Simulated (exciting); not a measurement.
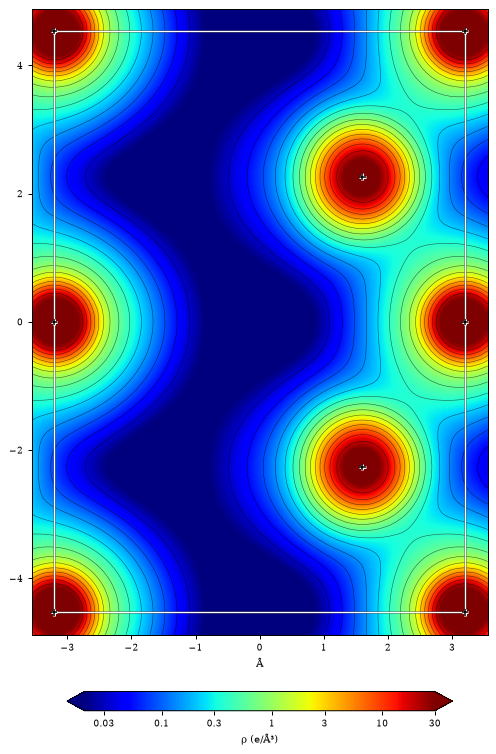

The electron density on a plane through atoms (crosses mark nuclei in the plane).

The calculation used exciting sodium, Kohn-Sham DFT of a periodic cell, PBE, all-electron LAPW+lo, shipped species files.

Candidates:
A. Ge, a = 2.98 Å, b = 5.19 Å, c = 4.73 Å, α = 90.00°, β = 90.00°, γ = 90.00°. Space group Cmcm; a cell that goes back to a database of computed crystals (as listed there, or changed since), not necessarily the ambient phase.
B. CdTe, a = 6.41 Å, b = 6.41 Å, c = 6.41 Å, α = 90.00°, β = 90.00°, γ = 90.00°. Space group F-43m.
C. ZnAg, a = 3.16 Å, b = 3.16 Å, c = 3.16 Å, α = 90.00°, β = 90.00°, γ = 90.00°. Space group Pm-3m.

**Which candidate gave the map?**

Candidate B: CdTe on the (101) plane of the conventional cell, which holds Te and Cd. Cd–Te (2.78 Å): the density is about 0.37 e/Å³ at the midpoint.

Timing: 3 timed runs behind this (PBE single point; inputs of 2 atoms) needed 1.8 to 7.3 min of wall time each, on one thread of Arm Neoverse V2. Launch command: `OMP_NUM_THREADS=1 exciting_smp`. The hosts were shared with other jobs.
